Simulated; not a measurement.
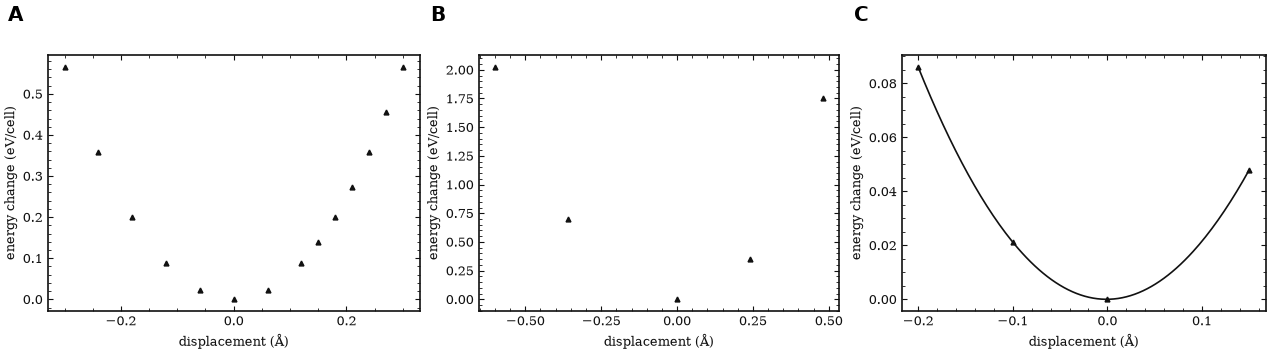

Each panel shows the energy change against displacement for one of these solids: GePt₂, P-62m (No. 189), 15.5 Å³/atom, direction [-1.0, 0.0, 0.0], moved atom 3; TiAl₃, I4/mmm (No. 139), 15.7 Å³/atom, direction [0.0, 0.0, 1.0], moved atom 2; ZrO₂, Fm-3m (No. 225), 10.9 Å³/atom, direction [1.0, 0.0, 0.0], moved atom 5.

Computed with an electronic-structure code: one atom of a crystal moved along a line, all else fixed, by plane-wave density functional theory with PAW datasets, free energies less that of the undisturbed cell, pressure positive in compression; scalar-relativistic. Level: r2SCAN, no spin polarisation.

### Match the panels to the solids.

A is ZrO₂ (energy change from 0.0000 eV/cell to 0.5655 eV/cell); B is GePt₂ (energy change from 0.00 eV/cell to 2.02 eV/cell); C is TiAl₃ (energy change from 0.0000 eV/cell to 0.0861 eV/cell).

For ZrO₂, limits of the calculation: reference crystal is not relaxed.

Run times: 19 of the runs behind this (r2SCAN single point; inputs of 4 to 12 atoms) took 8 s to 3.5 min of wall time each (median 36 s), on 1 to 2 threads of various AMD EPYC and Intel Xeon processors. The hosts were shared, and the program was a development build.
